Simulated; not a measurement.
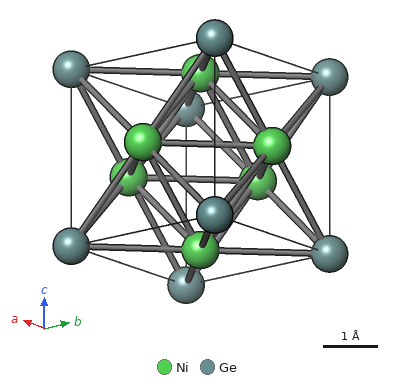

This ball-and-stick model is shown from a general direction. The wireframe shows the simulation cell.

Input
```yaml
crystal:
  lattice:
    - [3.4232898507, 0.0, 0.0]
    - [0.0, 3.4232898507, 0.0]
    - [0.0, 0.0, 3.4232898507]
  atoms:
    - { symbol: Ni, position: [0.5, 0.0, 0.5] }
    - { symbol: Ni, position: [0.0, 0.5, 0.5] }
    - { symbol: Ni, position: [0.5, 0.5, 0.0] }
    - { symbol: Ge, position: [0.0, 0.0, 0.0] }
basis:
  ecutwfc: 500
kpoints:
  mp_grid: { grid: [12, 12, 12] }
hamiltonian:
  xc: r2scan
scf:
  occupations: { method: gaussian, width: 0.1 }
output:
  forces: true
  stress: true
  eigenvalues: true
```
Run as:
```sh
dft run input.yaml --threads 1 --pin off --max-ram 2560MiB --backend cpu --events-out ev --progress --plain --runs-dir out
```

Computational set-up: DFT r2SCAN, scalar-relativistic, plane waves, PAW, cutoff 500 eV, a 12×12×12 mesh of k-points, Gaussian smearing of 0.1 eV, no spin polarisation (a spin-restricted run, not always the ground state).

**Predict the gap.**

No gap: in this calculation bands cross the Fermi level.

**How far is the cell from zero pressure?**

The computed pressure is 25.5 GPa (compressed: it would expand).

The cell started as a structure listed in the Materials Project. The cell was then strained or its atoms displaced on purpose. It went into a calculation with the program.

At this level of theory the cell isn't at rest (compressed, at 25 GPa), so its distances can differ from those at equilibrium, the more so the softer the solid.

Run time: the r2SCAN single point behind this (4 atoms in its input) took 48 s (wall time) on one thread of AMD EPYC (Zen 3), with a peak memory of 0.5 GiB. The host was shared, and the program was a development build.
